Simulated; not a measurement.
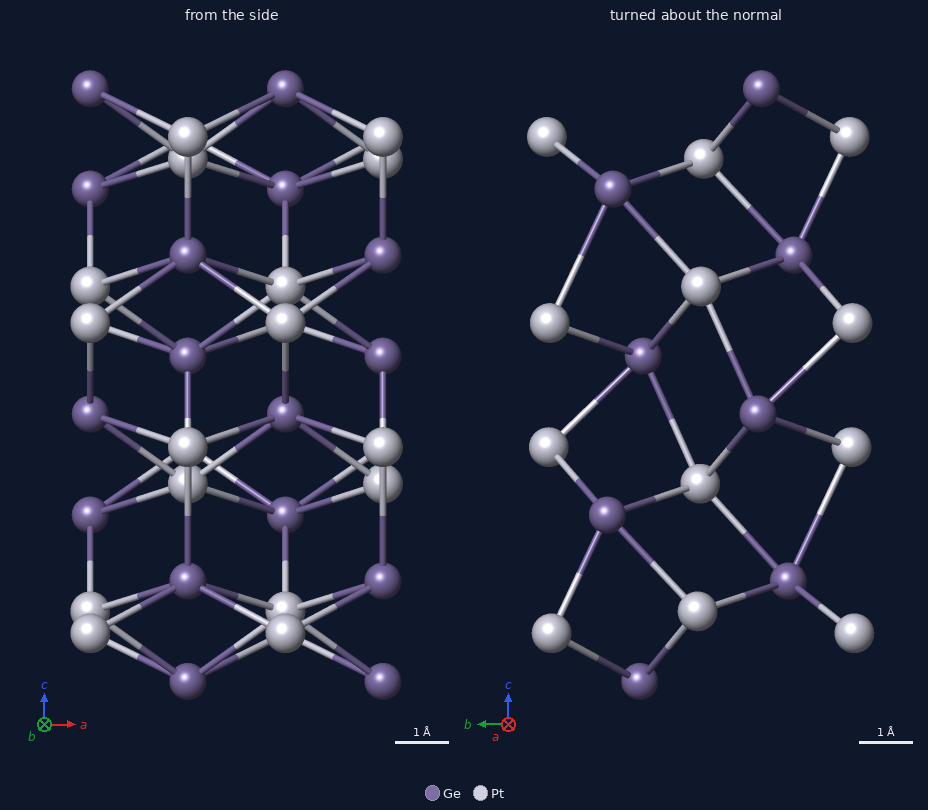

A ball-and-stick picture of a periodic slab, seen from the side and turned about the normal. The surface normal points up in side views; the vacuum is left out. 2×1 cells are drawn in the plane, with atoms at the edges repeated.

The cell holds 8 Ge, 8 Pt. The slab was cut from bulk GePt (Pnma).

How is each face terminated?

Answer. The top face ends in Ge, the bottom face in Ge. The two faces are alike.

How far apart are the outermost atoms along the normal?

Answer. About 11 Å from the lowest to the highest atom.

Give the Miller indices of the face.

Answer. (0 0 1).

Calculation details: DFT PBEsol, scalar-relativistic, plane waves, PAW; wavefunction cutoff 420 eV, k-points on a 9×6×1 grid, Gaussian smearing of 0.1 eV, no spin polarisation.

Predict the work functions of both surfaces.

Answer. 4.66 eV on both faces.

The structure was taken from a structure based on an entry of the Crystallography Open Database, from which, or from its relaxed cell, a slab was cut. The atoms were relaxed in a fixed cell with the program, DFT PBEsol, scalar-relativistic, plane waves, PAW.

Run time: the PBEsol relaxation behind this (16 atoms in its input) took 8.2 min of wall time on 2 threads of Intel Xeon Platinum 8488C (Sapphire Rapids), with a peak memory of 2 GiB. Launch command: `dft run input.yaml --threads 2 --pin off --max-ram 5120MiB --backend cpu --events-out ev --progress --plain --runs-dir out`. The host was shared, and the program was a development build.
